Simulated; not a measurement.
System: Mo (space group Im-3m).

How it was computed, with an electronic-structure code: plane-wave DFT, no spin polarisation; energies at scaled volumes of the given cell, shape and fractions fixed, counted from the fit's minimum, third-order Birch-Murnaghan fit. All runs: no spin polarisation.

k mesh 8×8×8; occupations Fermi–Dirac; smearing width 0.05 eV; potentials built-in PAW; wave cutoff 420 eV; density cutoff 1680 eV.

What does the calculation give for the pressure against volume, with one curve for each functional? The cases: PBE0; HSE06.

The fitted equilibrium volumes, smallest first, are HSE06 15.492, PBE0 15.515 Å³/atom. The fitted bulk moduli, smallest first, are HSE06 291.2, PBE0 296.4 GPa. For PBE0, the pressure falls from 12.16 GPa at volume 14.94 Å³/atom to −20.46 GPa at 16.85 Å³/atom, and changes sign near 15.52 Å³/atom. For HSE06, the pressure falls from 11.31 GPa at volume 14.94 Å³/atom to −20.58 GPa at 16.85 Å³/atom, and changes sign near 15.49 Å³/atom.

PBE0:
| volume (Å³/atom) | pressure (GPa) |
| --- | --- |
| 14.94 | 12.16 |
| 15.26 | 5.16 |
| 15.57 | −1.12 |
| 15.89 | −6.77 |
| 16.21 | −11.84 |
| 16.53 | −16.38 |
| 16.85 | −20.46 |

HSE06:
| volume (Å³/atom) | pressure (GPa) |
| --- | --- |
| 14.94 | 11.31 |
| 15.26 | 4.61 |
| 15.57 | −1.52 |
| 15.89 | −7.07 |
| 16.21 | −12.06 |
| 16.53 | −16.55 |
| 16.85 | −20.58 |

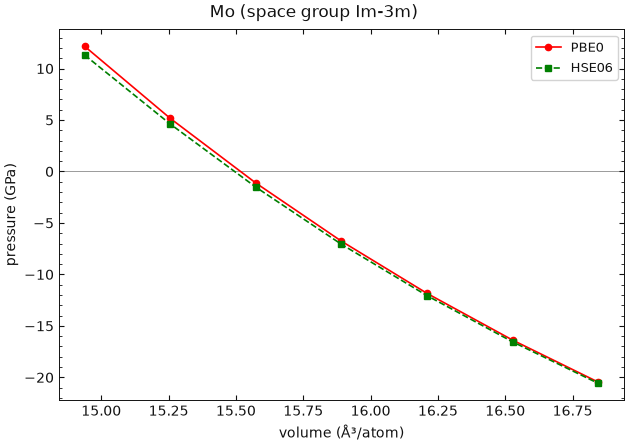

Keep in mind: coarse k mesh.

Wall time of the runs: PBE0 single point (7 runs), 16 to 30 s each on one NVIDIA H100 GPU, with 2 threads; HSE06 single point (7 runs), 17 to 23 s each on one NVIDIA H100 GPU, with 2 threads; HSE06 equation of state, 2.3 min on 2 threads; PBE0 equation of state, 2.4 min on 2 threads. They ran on 2 threads of AMD EPYC 7R13 (Zen 3), plus one NVIDIA H100 GPU for 14 of the runs. Each time covers all that its run computed. The hosts were shared, and the program was a development build.
